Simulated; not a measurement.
Read the following structure.

```
Be F
1.0
     4.90000    0.00000    0.00000
    -2.45000    4.24352    0.00000
     0.00000    0.00000    5.38000
Be F
3 6
Direct
  0.50000 0.00000 0.00000
  0.50000 0.50000 0.33333
  0.00000 0.50000 0.66667
  0.21100 0.42200 0.50000
  0.78900 0.21100 0.83333
  0.57800 0.78900 0.16667
  0.78900 0.57800 0.50000
  0.21100 0.78900 0.83333
  0.42200 0.21100 0.16667
```

> What would you see if this were drawn?

The material is BeF2. Space group P6_222 (No. 180), lattice primitive hexagonal. There are 9 atoms in the cell: 3 Be, 6 F. Each Be atom has four F in a tetrahedral arrangement at 1.55 Å around it. F is coordinated by two Be in a bent arrangement at 1.55 Å. The bonds build a three-dimensional framework.

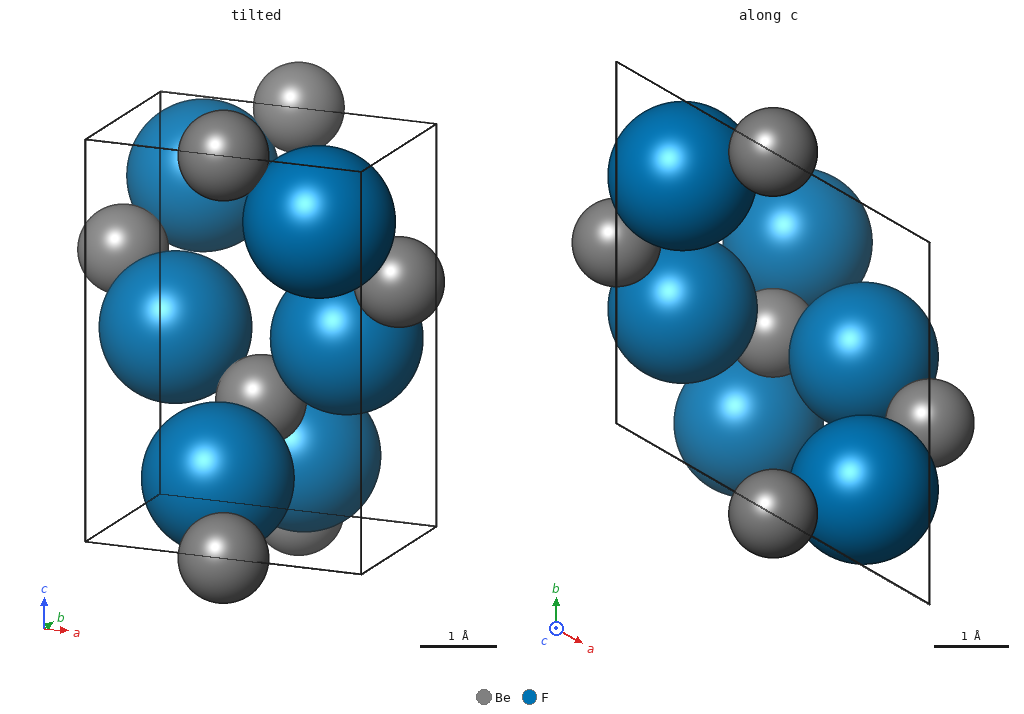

Crystal structure, space-filling style, seen slightly off an axis and along the c axis. One conventional unit cell is framed, with atoms on its boundary repeated.

It derives from a structure as deposited in the Crystallography Open Database. Earlier steps of the study may have refined or changed the cell and positions. It was run through an electronic-structure code as a DFT input.

The PBE single point behind this (9 atoms in its input) took 5.1 s of wall time on one thread of Intel Xeon 6975P-C (Granite Rapids), with a peak memory of 0.35 GiB. The command was `dft run input.yaml --threads 1 --pin off --max-ram 2560MiB --backend cpu --events-out ev --progress --plain --runs-dir out`. The host was shared with other jobs. The program was a development build.
